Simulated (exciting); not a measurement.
## Energy of YTe along an even scaling of the cell

System: YTe (2 atoms in the cell).
Method: Kohn-Sham DFT of a periodic cell, PBEsol, all-electron LAPW+lo, shipped species files, no spin polarisation (exciting sodium).

The 7 runs differ only in the geometry, by an even scaling of the cell at fixed fractional positions. The structure derives from an entry of the Crystallography Open Database.

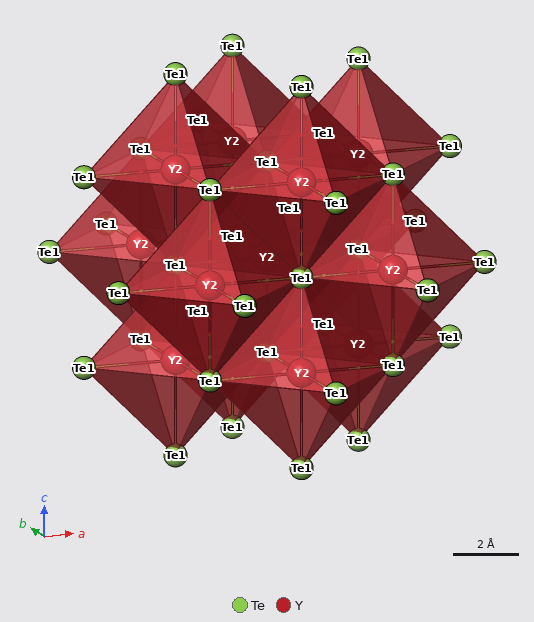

Figure 1. The structure of run 4 (polyhedral view of the cell 4 times as large as that of the calculation, set on its symmetry axes, seen slightly off an axis; polyhedra are completed across the faces of the cell; atoms are numbered from 1 in the order of the input). An atom can appear more than once, as a periodic image.

## Input of run 4
```
<input>
  <title>YTe</title>
  <structure speciespath="./" tshift="false">
    <crystal scale="1">
      <basevect>0.000000000000 5.744767418862 5.744767418862</basevect>
      <basevect>5.744767418862 0.000000000000 5.744767418862</basevect>
      <basevect>5.744767418862 5.744767418862 0.000000000000</basevect>
    </crystal>
    <species speciesfile="Te.xml" rmt="2.3">
      <atom coord="0.000000000000 0.000000000000 0.000000000000"/>
    </species>
    <species speciesfile="Y.xml" rmt="2.3">
      <atom coord="0.500000000000 0.500000000000 0.500000000000"/>
    </species>
  </structure>
  <groundstate do="fromscratch" ngridk="8 8 8" rgkmax="9" gmaxvr="14" lmaxapw="10" lmaxmat="10" lmaxvr="8" xctype="GGA_PBE_SOL" stype="Fermi Dirac" swidth="0.00183747" nempty="14" ValenceRelativity="iora*" epsengy="1e-05" epspot="1e-05" maxscl="60" tforce="true" outputlevel="normal"/>
  <properties>
    <chargedensityplot>
      <plot3d>
        <box grid="22 22 22">
          <origin coord="0 0 0"/>
          <point coord="1 0 0"/>
          <point coord="0 1 0"/>
          <point coord="0 0 1"/>
        </box>
      </plot3d>
    </chargedensityplot>
    <elfplot>
      <plot3d>
        <box grid="22 22 22">
          <origin coord="0 0 0"/>
          <point coord="1 0 0"/>
          <point coord="0 1 0"/>
          <point coord="0 0 1"/>
        </box>
      </plot3d>
    </elfplot>
    <exccplot>
      <plot3d>
        <box grid="22 22 22">
          <origin coord="0 0 0"/>
          <point coord="1 0 0"/>
          <point coord="0 1 0"/>
          <point coord="0 0 1"/>
        </box>
      </plot3d>
    </exccplot>
  </properties>
</input>
```

Command:
```bash
OMP_NUM_THREADS=1 exciting_smp
```

Lattice vectors (Å) and fractional positions of run 4:
```
   0.000000    3.040000    3.040000
   3.040000    0.000000    3.040000
   3.040000    3.040000    0.000000
Te  0.000000  0.000000  0.000000
Y   0.500000  0.500000  0.500000
```

Run 2 has the same physical settings and fractional positions; its lattice vectors (Å) are:
```
   0.000000    2.998914    2.998914
   2.998914    0.000000    2.998914
   2.998914    2.998914    0.000000
```

## Results, with one run withheld

```csv
run,volume per atom (Å³),"free energy per atom, from the lowest run given (meV)"
1,26.409,25.03
2,26.971,?
3,27.533,2.80
4,28.094,0.00
5,28.656,2.19
6,29.218,8.78
7,29.780,19.10
```

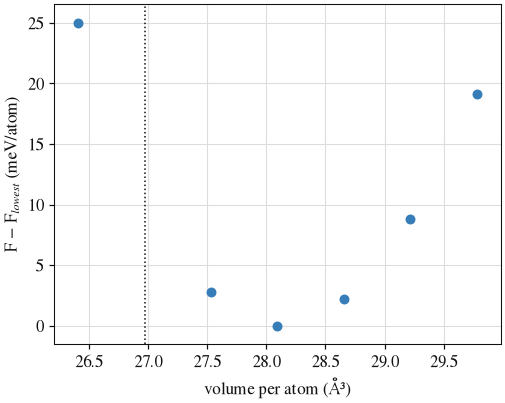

Figure 2. Free energy per atom of the runs given; the dotted line marks run 2.

Estimate the energy of run 2 from the others.

A cubic polynomial in V^(−2/3) (the Birch–Murnaghan form), fitted to the 6 runs given, misses them by at most 0.06 meV per atom. With x = V^(−2/3) − 0.10782 Å⁻², it reads F = 0.18268 − 771.64 x + 1.1604e+06 x² + 2.646e+06 x³ (meV per atom). At run 2 it gives 10.87 meV per atom, and the run itself gives 10.99. The fit has its minimum at 28.116 Å³ per atom, where V d²F/dV² gives 68.9 GPa: the bulk modulus at this level, since symmetry fixes the shape and the positions.

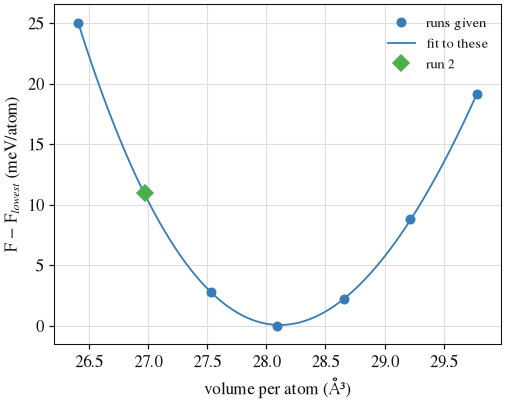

Figure 3. The fit and the withheld run.

## Some lines of the output (run 2)
```
[...]
 Fermi energy                               :         0.34775514
 DOS at Fermi energy (states/Ha/cell)       :        53.69342712
 Absolute change in total energy   (target) :  0.335306E-03  ( 0.100000E-04)
 Total energy                               :    -10177.87005291
 DOS at Fermi energy (states/Ha/cell)       :        53.69343100
 Absolute change in total energy   (target) :  0.285717E-04  ( 0.100000E-04)
 Total energy                               :    -10177.87005286
 DOS at Fermi energy (states/Ha/cell)       :        53.69343488
 Absolute change in total energy   (target) :  0.466407E-07  ( 0.100000E-04)
 Total energy                               :    -10177.87005256
 DOS at Fermi energy (states/Ha/cell)       :        53.69343384
 Absolute change in total energy   (target) :  0.301234E-06  ( 0.100000E-04)
 Total energy                               :    -10177.87005244
 DOS at Fermi energy (states/Ha/cell)       :        53.69343364
```

Wall times with 2 atoms in the input: PBEsol equation of state (6 runs), 72 s to 1.8 min each; PBEsol single point, 2 min. They ran on one thread of Arm Neoverse V2. The times give a sense of scale, and aren't a controlled comparison. The hosts were shared, so the times are rough.
